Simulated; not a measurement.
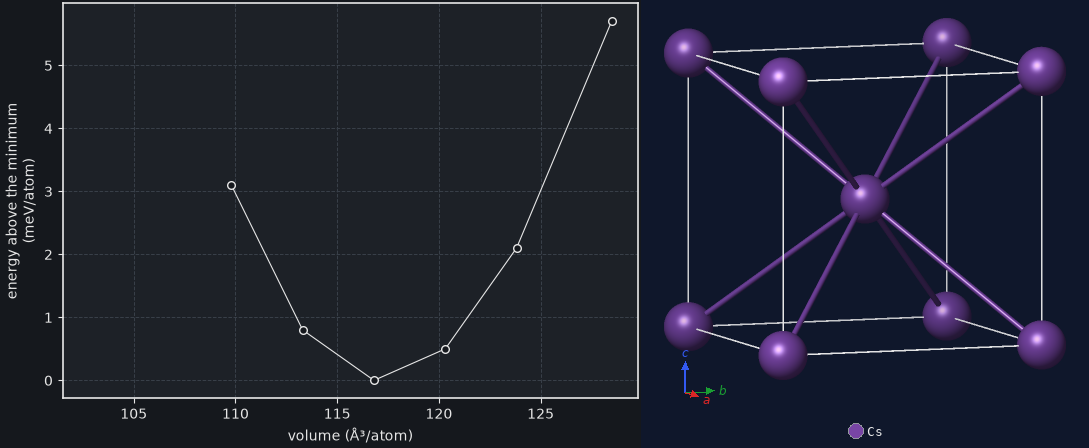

The picture above shows the energy above the minimum against volume for Cs, space group Im-3m (No. 229). The conventional cell is drawn beside the plot.

Cell as given: a = 5.334 Å, b = 5.334 Å, c = 5.334 Å, α = 109.47°, β = 109.47°, γ = 109.47°; 1 atom.

Calculation: third-order Birch-Murnaghan fit to density functional energies at scaled volumes of the given relaxed cell, shape and atoms relaxed at each volume (as far as symmetry leaves them free); energies count from the fitted minimum; plane waves with PAW datasets, Γ-centred k mesh. Level: PBE, no spin polarisation.

- wave cutoff: 420 eV
- k mesh: 10×10×10
- occupations: Gaussian
- smearing width: 0.1 eV

The points at volume 102.8 Å³/atom and 106.3 Å³/atom are left out of the plot. What values does the calculation give there?

```
volume (Å³/atom)  energy above the minimum (meV/atom)
           102.8                                 12.8
           106.3                                  7.0
```

Wall-clock times, where recorded: PBE single point (7 runs), 3.1 to 4.3 s each; PBE cell relaxation, 14 s. They ran on one thread of Arm Neoverse V1. The times give a sense of scale, and aren't a controlled comparison. The hosts were shared, and the program was a development build.
